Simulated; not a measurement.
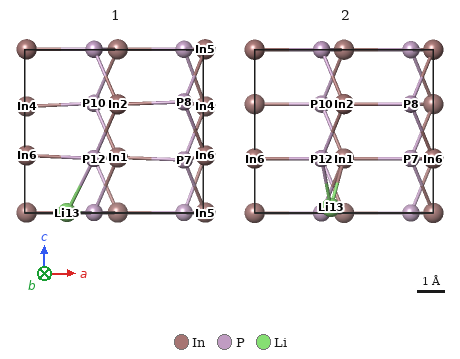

Two geometries of a defect cell of composition LiIn6P6 (cell charge +1), drawn at one scale. One is the start of a relaxation, the other its converged end. Style: ball-and-stick. Shown: the cell of the calculation, along the b axis.

Computed with DFT PBEsol, scalar-relativistic, plane waves, PAW. Set-up: plane-wave cutoff 420 eV; k-point mesh 2 × 2 × 2; occupations gaussian; smearing width 0.02 eV; no spin polarisation; atoms relaxed in a fixed cell; force threshold 0.02 eV/Å; at most 60 steps.

Q: Which geometry has the lower energy?

A: Structure 1 is the relaxed one. Case: Li interstitial, charge +1, atoms relaxed. Over 8 geometry steps the energy falls by 1.132 eV per cell of the calculation. Largest force component: 2.2 eV/Å at the start, 0.01 eV/Å at the end. The largest move is that of the Li atom, 1.31 Å roughly along −a. Largest moves by element: Li 1.31 Å, P 0.15 Å, In 0.15 Å. The cell stays as it was. Among the contacts that change: In–Li 2.223 → 3.102 Å, In–Li 2.549 → 3.102 Å, In–Li 2.585 → 3.102 Å, Li–P 2.297 → 2.593 Å. Bonds break: In–Li (2.22 → 3.10 Å). Among the angles between lasting bonds that change: In–P–Li 98.7° → 69.5°, In–P–Li 97.7° → 69.5°, In–P–Li 151.2° → 177.2°. The run took 14 s on 4 threads of INTEL(R) XEON(R) PLATINUM 8581C CPU @ 2.10GHz (Emerald Rapids) (shared host), peak memory 0.95 GiB.

Limits of the set-up: the periodic images lie only 6.8 Å apart, so the values are limited by the cell's size; the cell is charged, on a uniform background, and energies carry no finite-size correction.
